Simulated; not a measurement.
MgTe

```
Te Mg
1.0
     6.46400    0.00000    0.00000
     0.00000    0.00000   -6.46400
     0.00000    6.46400    0.00000
Te Mg
4 4
Cartesian
  1.6160 1.6160 -4.8480
  4.8480 4.8480 -4.8480
  4.8480 1.6160 -1.6160
  1.6160 4.8480 -1.6160
  3.2320 0.0000 -3.2320
  0.0000 3.2320 -3.2320
  0.0000 0.0000 0.0000
  3.2320 3.2320 0.0000
```

Space group F-43m; a structure from a database of computed crystals, not necessarily the ambient phase.

Level of theory: Kohn-Sham DFT of a periodic cell, PBE, built-in PAW.

**What will maps of the valence pseudo-density and electron localisation function show?**

Mg–Te (2.80 Å): ρ is about 0.31 e/Å³ halfway; the ELF peaks at about 0.85 in the valence shell of Te, 1.4 Å from its nucleus, and is about 0.85 at the midpoint.

**Metal or insulator at this level of theory?**

It is gapped, with a Kohn–Sham gap of 2.4 eV on the k-point mesh, an upper bound to the gap of this method.

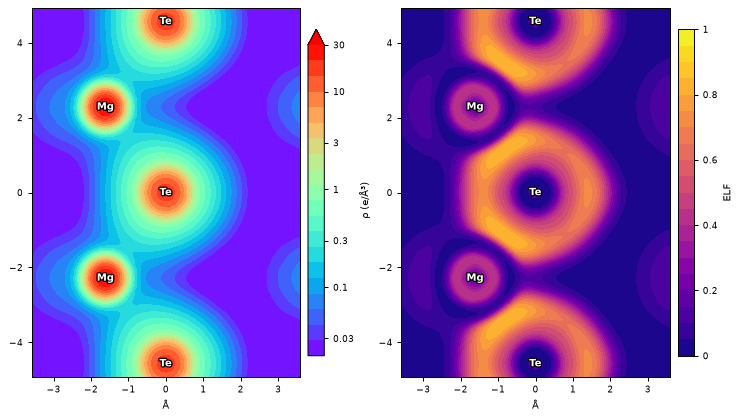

Computed valence pseudo-density and electron localisation function on the (101) plane of the conventional cell, in this order. 

In a PAW calculation such maps are meaningful between the atoms, not at the nuclei.

The PBE single point behind this (2 atoms in its input) needed 0.95 s of wall time on 2 threads of Intel Xeon 6975P-C (Granite Rapids), with a peak memory of 0.39 GiB. Command: `dft run input.yaml --threads 2 --pin off --max-ram 5632MiB --backend cpu --events-out ev --progress --plain --runs-dir out`. The host was shared, and the program was a development build.
